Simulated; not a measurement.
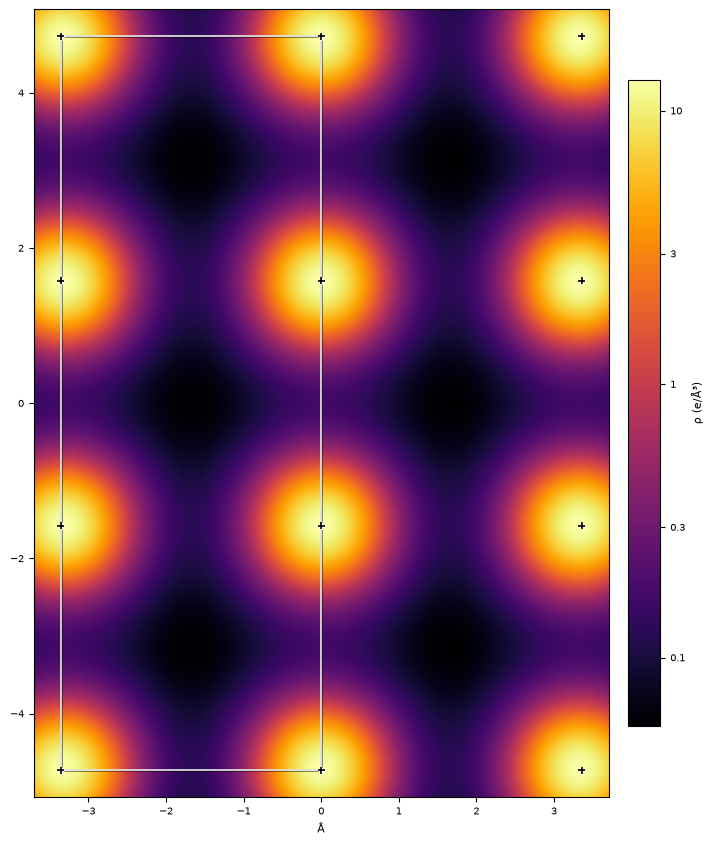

The valence charge density (pseudo) on a plane through atoms (crosses mark nuclei in the plane).

These are results of DFT PBE+D3(BJ), scalar-relativistic, plane waves, PAW, not measurements.

Candidates:
A. WS₂, a = 3.16 Å, b = 3.16 Å, c = 16.94 Å, α = 90.00°, β = 90.00°, γ = 120.00°. Space group P-6m2; a cell that goes back to a database of computed crystals (as listed there, or changed since), not necessarily the ambient phase.
B. In, a = 5.46 Å, b = 5.46 Å, c = 3.35 Å, α = 104.58°, β = 104.58°, γ = 120.00°. Space group C2/m; changed on purpose from its base cell (band edges of the strained film's bulk); computed pressure about 3 GPa in this cell; computed without spin polarisation.

Q: Which system is this?

A: Candidate B: In on the (110) plane of the calculation cell, which holds In. In–In (3.15 Å): the density is about 0.17 e/Å³ at the midpoint. In–In (3.35 Å): ρ at the midpoint is about 0.13 e/Å³.

Time and hardware: of two timed runs behind this (inputs of 3 atoms), the shorter needed 6.6 s of wall time and the longer 11 s, on 4 to 8 threads of AMD EPYC 7R43 (Zen 3) or Intel Xeon 6975P-C (Granite Rapids). The hosts were shared, so the times are rough. The program was a development build.
